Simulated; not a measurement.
# ZnO: one change and its effect

System: ZnO (4 atoms in the cell).
Method of run A: DFT r2SCAN, scalar-relativistic, plane waves, PAW, no spin polarisation.

The structure derives from an entry of the Crystallography Open Database. Text and figures count atoms from 1; the logs count them from 0 in places.

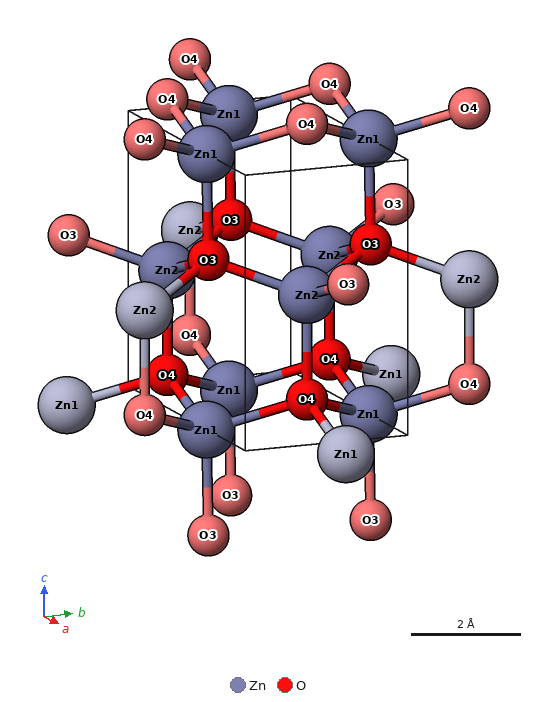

Figure 1. The input geometry (ball-and-stick view of the cell 2 times as large as that of the calculation, set on its symmetry axes, seen slightly off an axis; neighbours outside the cell are drawn fainter; atoms are numbered from 1 in the order of the input). An atom can appear more than once, as a periodic image. Near neighbours in the periodic cell (some may lie outside the picture): Zn has 4 O at 1.92 to 2.07 Å; O has 4 Zn at 1.92 to 2.07 Å.

Input file, run A:
```yaml
crystal:
  lattice:
    - [3.2352006, 0.0, 0.0]
    - [-1.6176003, 2.8017659059, 0.0]
    - [0.0, 0.0, 5.2114160454]
  atoms:
    - { symbol: Zn, position: [0.3333333333, 0.6666666667, 0.0012360745] }
    - { symbol: Zn, position: [0.6666666667, 0.3333333333, 0.5012360745] }
    - { symbol: O, position: [0.3154874455, 0.6309748911, 0.3808639255] }
    - { symbol: O, position: [0.6666666667, 0.3333333333, 0.8808639255] }
basis:
  ecutwfc: 500
kpoints:
  mp_grid: { grid: [12, 12, 6] }
hamiltonian:
  xc: r2scan
scf:
  occupations: { method: gaussian, width: 0.05 }
output:
  forces: true
  stress: true
  eigenvalues: true
  write_density: true
  write_potential: true
  elf: true
  volumetric_format: npy
```

Launched with:
```bash
dft run input.yaml --threads 1 --pin off --max-ram 2560MiB --backend cpu --events-out ev --progress --plain --runs-dir out
```

Hardware: 1 thread of Intel Xeon @ 2.50GHz (Skylake/Cascade Lake), 189 GiB of memory available, shared host.

Output, shortened to warnings, some set-up lines, iterations and results (run A):
```
Basis set: ecut = 500 eV, 1165 PW (Γ), exchange–correlation on 96×96×160 points (64 copies of the dense FFT grid, shifted against one another)
Symmetry: 2 space group operations
k-points: 242 of 864 (time reversal used)
Initial density: superposition of atomic densities (neutral atoms: chi_scale 0, normalization atom), corrected by the library's trained network
[...]
SCF iter   1: F=—  HF=-7789.795526 eV  |F-HF|=—  |Δ(HF+E_count)|=         —  Δρ=2.03e-2  dr2=9.50e-2  dr2_τ=1.01e-1  ethr=1.77e-3  ⟨swp⟩=5.7  Hψ=23537  notcnv=0
SCF iter   2: F=—  HF=-7789.820143 eV  |F-HF|=—  |Δ(HF+E_count)|=   2.46e-2  Δρ=4.95e-3  dr2=9.41e-3  dr2_τ=6.77e-4  ethr=2.64e-4  ⟨swp⟩=2.3  Hψ=12171  notcnv=0
SCF iter   3: F=—  HF=-7789.817541 eV  |F-HF|=—  |Δ(HF+E_count)|=   2.60e-3  Δρ=4.78e-3  dr2=5.41e-3  dr2_τ=2.13e-4  ethr=2.61e-5  ⟨swp⟩=2.0  Hψ=10164  notcnv=0
SCF iter   4: F=—  HF=-7789.816347 eV  |F-HF|=—  |Δ(HF+E_count)|=   1.19e-3  Δρ=5.55e-4  dr2=1.15e-4  dr2_τ=2.68e-5  ethr=1.50e-5  ⟨swp⟩=2.0  Hψ=9135  notcnv=0
SCF iter   5: F=—  HF=-7789.816424 eV  |F-HF|=—  |Δ(HF+E_count)|=   7.73e-5  Δρ=2.95e-4  dr2=2.40e-5  dr2_τ=2.03e-6  ethr=3.19e-7  ⟨swp⟩=2.4  Hψ=9118  notcnv=0
SCF iter   6: F=—  HF=-7789.816447 eV  |F-HF|=—  |Δ(HF+E_count)|=   2.32e-5  Δρ=4.76e-5  dr2=1.12e-6  dr2_τ=1.87e-8  ethr=6.66e-8  ⟨swp⟩=2.0  Hψ=8603  notcnv=0
SCF iter   7: F=—  HF=-7789.816448 eV  |F-HF|=—  |Δ(HF+E_count)|=   8.09e-7  Δρ=3.49e-5  dr2=3.41e-7  dr2_τ=1.36e-8  ethr=3.11e-9  ⟨swp⟩=2.0  Hψ=9233  notcnv=0
SCF iter   8: F=-7789.816448 eV  HF=-7789.816448 eV  |F-HF|=7.85e-9  |Δ(HF+E_count)|=   2.00e-7  Δρ=1.22e-5  dr2=5.67e-8  dr2_τ=2.74e-9  ethr=2.78e-10  ⟨swp⟩=6.0  Hψ=37236  …
SCF 1 converged in 8 iterations: F = -7789.816448 eV  dr2 = 5.67e-8
SCF converged after 8 iterations
Free energy (F): -7789.816448 eV
Harris-Foulkes:  -7789.816448 eV  (|F-HF|=7.85e-9)
Internal energy: -7789.816448 eV  (E = F + TS)
E sigma→0 (E₀):  -7789.816448 eV
Fermi energy:    7.597905 eV
--- Per-component energies (eV) ---
  E_band       = 49.476370
  E_kinetic    = 612.899821
  E_local      = -4007.380285  (includes V_loc(G=0)·N_el)
  E_nonlocal   = 1342.531543
  E_hartree    = 1653.738638
  E_xc         = -392.801374
  E_vxc        = -315.818786  (∫ρ·V_xc dr)
  E_paw        = -4028.965746  (= ΣΔE_a)
  E_vpaw       = -909.384288  (= ΣTr[D̂ρ^β])
  E_aug_tail   = 0.001891  (compensation charges beyond the density's cutoff)
  E_vtau       = 19.151396  (kinetic-family band-sum trace: ∫τ·v_τ [+ j·A + Jᵃ·Aᵃ] dr)
  E_ewald      = -2969.411816
  E_core_change = -0.429119  (= ΣΔE_core)
  E_smearing   = -0.000000  (= −TS)
  E_closure    = -0.000000  (closes the sum)
  Σ components = -7789.816448   (vs F -7789.816448, Δ=0.00e0)
--- Forces (eV/Å), atoms counted from 1 ---
  atom   1  Zn    -0.00000000    -0.00667655     0.01757025
  atom   2  Zn     0.00000000    -0.58425478     0.07363568
  atom   3  O      0.00000000     0.67885351    -0.09787969
  atom   4  O     -0.00000000    -0.08794618     0.00666267
  max |Σ_I F_I| component: 2.40e-5 eV/Å
--- Stress (GPa, compression-positive) ---
        3.092934       0.000000       0.000000
        0.000000      -2.015310      -1.190907
        0.000000      -1.190907       0.097748
  P = ⅓ Tr σ = 0.3918 GPa (3.918 kbar)
```

Run B used a changed input.

The two runs side by side:

```tsv
quantity	run A	run B
outcome	converged	converged
free energy per atom (eV)	−1947.4541	−1947.4314
gap on the mesh (eV)	1.23	1.25
pressure (GPa)	0.39	1.37
largest force (eV/Å)	0.686	1.153
SCF iterations	8	8
irreducible k-points	242	242
plane waves at Γ	1165	1165
wall time (shared host)	2.1 min	2.1 min
```

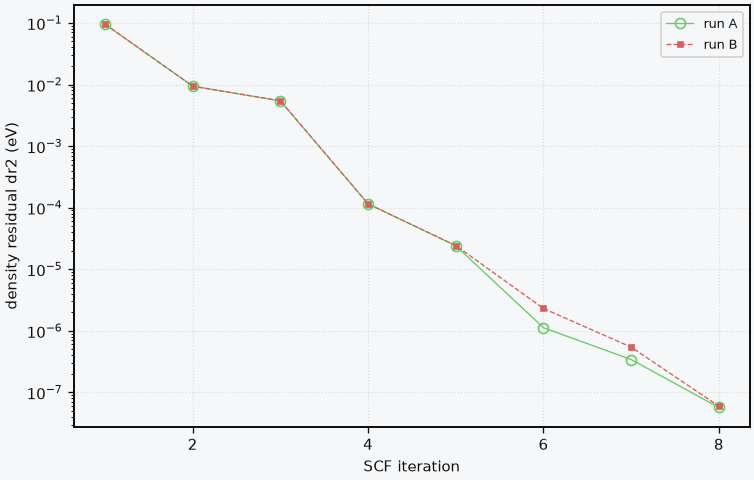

Figure 2. Convergence of the two runs: density residual dr2 against the SCF iteration. Run A takes 8 iterations in all, and run B takes 8.

Which change of the input explains these differences?

The change (lines with − go, lines with + come):
```diff
-    - { symbol: O, position: [0.3154874455, 0.6309748911, 0.3808639255] }
+    - { symbol: O, position: [0.2976415577, 0.5952831155, 0.3808639255] }
```

With the same functional and potentials, run B lies 22.7 meV per atom higher. The pressure goes from 0.39 to 1.37 GPa. The largest force goes from 0.686 to 1.153 eV/Å. The number of SCF iterations is the same.

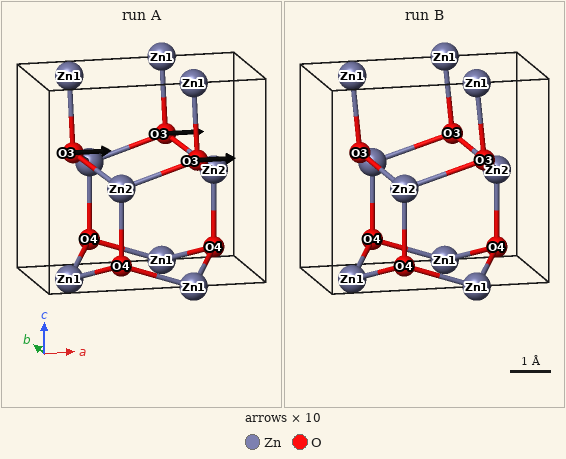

Figure 3. The two input geometries at one scale (ball-and-stick view of the cell 2 times as large as that of the calculation, set on its symmetry axes, seen slightly off an axis). The black arrows on the first give the shifts of the atoms relative to the cell, magnified 10 times. The largest move is that of O3, 0.100 Å. Zn stays in place. The lattice vectors keep their values. Among the contacts that change: Zn2–O3 2.065 → 2.161 Å, Zn1–O3 1.981 → 1.988 Å.

Output, shortened to warnings, some set-up lines, iterations and results (run B):
```
Basis set: ecut = 500 eV, 1165 PW (Γ), exchange–correlation on 96×96×160 points (64 copies of the dense FFT grid, shifted against one another)
Symmetry: 2 space group operations
k-points: 242 of 864 (time reversal used)
Initial density: superposition of atomic densities (neutral atoms: chi_scale 0, normalization atom), corrected by the library's trained network
[...]
SCF iter   1: F=—  HF=-7789.704672 eV  |F-HF|=—  |Δ(HF+E_count)|=         —  Δρ=2.04e-2  dr2=9.59e-2  dr2_τ=1.03e-1  ethr=1.77e-3  ⟨swp⟩=5.8  Hψ=23476  notcnv=0
SCF iter   2: F=—  HF=-7789.729448 eV  |F-HF|=—  |Δ(HF+E_count)|=   2.48e-2  Δρ=4.95e-3  dr2=9.37e-3  dr2_τ=6.84e-4  ethr=2.66e-4  ⟨swp⟩=2.2  Hψ=12170  notcnv=0
SCF iter   3: F=—  HF=-7789.726828 eV  |F-HF|=—  |Δ(HF+E_count)|=   2.62e-3  Δρ=4.79e-3  dr2=5.45e-3  dr2_τ=2.13e-4  ethr=2.60e-5  ⟨swp⟩=2.0  Hψ=10164  notcnv=0
SCF iter   4: F=—  HF=-7789.725631 eV  |F-HF|=—  |Δ(HF+E_count)|=   1.20e-3  Δρ=5.57e-4  dr2=1.15e-4  dr2_τ=2.70e-5  ethr=1.51e-5  ⟨swp⟩=2.0  Hψ=9166  notcnv=0
SCF iter   5: F=—  HF=-7789.725709 eV  |F-HF|=—  |Δ(HF+E_count)|=   7.85e-5  Δρ=2.98e-4  dr2=2.42e-5  dr2_τ=2.05e-6  ethr=3.19e-7  ⟨swp⟩=2.3  Hψ=8870  notcnv=0
SCF iter   6: F=—  HF=-7789.725733 eV  |F-HF|=—  |Δ(HF+E_count)|=   2.37e-5  Δρ=8.25e-5  dr2=2.30e-6  dr2_τ=5.74e-8  ethr=6.73e-8  ⟨swp⟩=2.0  Hψ=9196  notcnv=0
SCF iter   7: F=—  HF=-7789.725732 eV  |F-HF|=—  |Δ(HF+E_count)|=   4.91e-7  Δρ=4.40e-5  dr2=5.42e-7  dr2_τ=1.63e-8  ethr=6.38e-9  ⟨swp⟩=2.0  Hψ=9196  notcnv=0
SCF iter   8: F=-7789.725732 eV  HF=-7789.725732 eV  |F-HF|=8.82e-10  |Δ(HF+E_count)|=   1.91e-8  Δρ=1.31e-5  dr2=5.96e-8  dr2_τ=2.59e-9  ethr=2.78e-10  ⟨swp⟩=6.1  Hψ=37285  …
SCF 1 converged in 8 iterations: F = -7789.725732 eV  dr2 = 5.96e-8
SCF converged after 8 iterations
Free energy (F): -7789.725732 eV
Harris-Foulkes:  -7789.725732 eV  (|F-HF|=8.82e-10)
Internal energy: -7789.725732 eV  (E = F + TS)
E sigma→0 (E₀):  -7789.725732 eV
Fermi energy:    7.611226 eV
--- Per-component energies (eV) ---
  E_band       = 48.993691
  E_kinetic    = 613.117046
  E_local      = -4011.005261  (includes V_loc(G=0)·N_el)
  E_nonlocal   = 1342.328602
  E_hartree    = 1655.101192
  E_xc         = -392.903734
  E_vxc        = -315.961098  (∫ρ·V_xc dr)
  E_paw        = -4028.679140  (= ΣΔE_a)
  E_vpaw       = -908.849689  (= ΣTr[D̂ρ^β])
  E_aug_tail   = 0.001907  (compensation charges beyond the density's cutoff)
  E_vtau       = 19.163242  (kinetic-family band-sum trace: ∫τ·v_τ [+ j·A + Jᵃ·Aᵃ] dr)
  E_ewald      = -2967.257225
  E_core_change = -0.429119  (= ΣΔE_core)
  E_smearing   = -0.000000  (= −TS)
  E_closure    = -0.000000  (closes the sum)
  Σ components = -7789.725732   (vs F -7789.725732, Δ=0.00e0)
--- Forces (eV/Å), atoms counted from 1 ---
  atom   1  Zn    -0.00000000    -0.01618798     0.06623564
  atom   2  Zn     0.00000000    -0.92294597     0.24991074
  atom   3  O     -0.00000000     1.09998673    -0.34458313
  atom   4  O     -0.00000000    -0.16089252     0.02840072
  max |Σ_I F_I| component: 3.97e-5 eV/Å
--- Stress (GPa, compression-positive) ---
        6.726201       0.000000       0.000000
        0.000000      -2.927997      -1.800822
        0.000000      -1.800822       0.308765
  P = ⅓ Tr σ = 1.3690 GPa (13.690 kbar)
```
